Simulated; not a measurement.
Input structure:

```cif
data_structure
_symmetry_space_group_name_H-M 'P 1'
_symmetry_Int_Tables_number 1
_cell_length_a 4.0659
_cell_length_b 4.0659
_cell_length_c 5.6350
_cell_angle_alpha 90.000
_cell_angle_beta 90.000
_cell_angle_gamma 90.000
_cell_volume 93.15
loop_
_atom_site_label
_atom_site_type_symbol
_atom_site_fract_x
_atom_site_fract_y
_atom_site_fract_z
_atom_site_occupancy
Y1 Y 0.00000 0.00000 0.00000 1
Se1 Se 0.00000 0.00000 0.50000 1
Y2 Y 0.50000 0.50000 0.50000 1
Se2 Se 0.50000 0.50000 0.00000 1
```

Q: Characterise the structure given above.

A: The stoichiometry is YSe. It is body-centred tetragonal, space group I4/mmm (No. 139). In the cell are 2 Y, 2 Se, which makes 2 formula units. Around each Y lie six Se in an octahedral arrangement at 2.82 to 2.88 Å. Se is surrounded by six Y in an octahedral arrangement at 2.82 to 2.88 Å. The bonds build a three-dimensional framework.

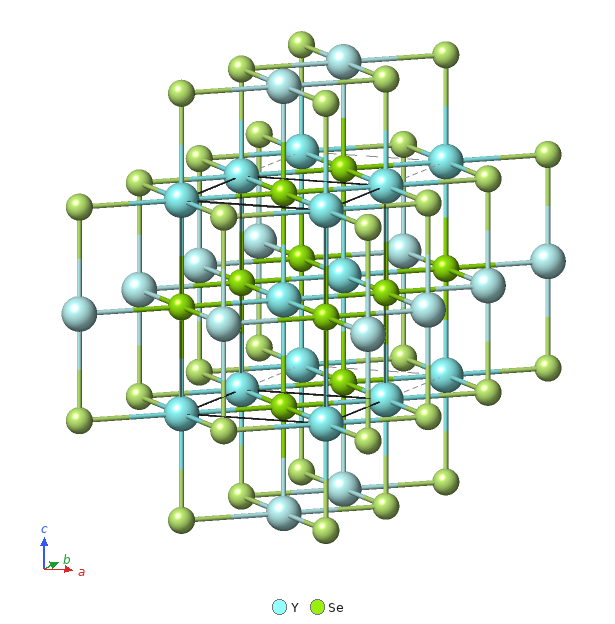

View slightly off an axis, drawn as a ball-and-stick model. The structure is repeated 1×2×1 times; solid lines mark one conventional unit cell. Bonded neighbours in the next cells are drawn too, in fainter colours. Colours: yttrium light teal, selenium green.

The cell started as a structure as deposited in the Crystallography Open Database. The cell was then strained or its atoms displaced on purpose. It was the input of a calculation with the program.

Time and hardware: the run behind this (2 atoms in its input) took 4 s (wall time) on one thread of Intel Xeon Platinum 8488C (Sapphire Rapids), with a peak memory of 0.4 GiB. Launch command: `dft run input.yaml --threads 1 --pin off --max-ram 3072MiB --backend cpu --events-out ev --progress --plain --runs-dir out`. The host was shared with other jobs. The program was a development build.
